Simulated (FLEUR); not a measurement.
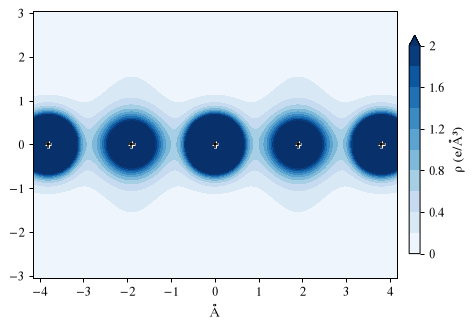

The total electron density on a plane through atoms (crosses mark nuclei in the plane).

The calculation used Kohn-Sham DFT of a periodic cell, PBEsol, all-electron in FLEUR MaX-R8.1 (later development tree).

Candidates:
A. ZnO, a = 3.25 Å, b = 3.25 Å, c = 5.21 Å, α = 90.00°, β = 90.00°, γ = 120.00°. Space group P6₃mc.
B. Ag2O, a = 4.72 Å, b = 4.72 Å, c = 4.72 Å, α = 90.00°, β = 90.00°, γ = 90.00°. Space group Pn-3m.
C. Cu3N, a = 3.81 Å, b = 3.81 Å, c = 3.81 Å, α = 90.00°, β = 90.00°, γ = 90.00°. Space group Pm-3m.

Q: Which system is this?

A: Candidate C: Cu3N on the (011) plane of the conventional cell, which holds Cu and N. Cu–N (1.90 Å): the density is about 0.76 e/Å³ at the midpoint.

Run times: 3 timed runs behind this (inputs of 4 to 6 atoms) needed 42 s to 4.1 min of wall time each, on 4 MPI ranks of various Arm Neoverse and Intel Xeon processors. The hosts were shared with other jobs, which can slow a run.
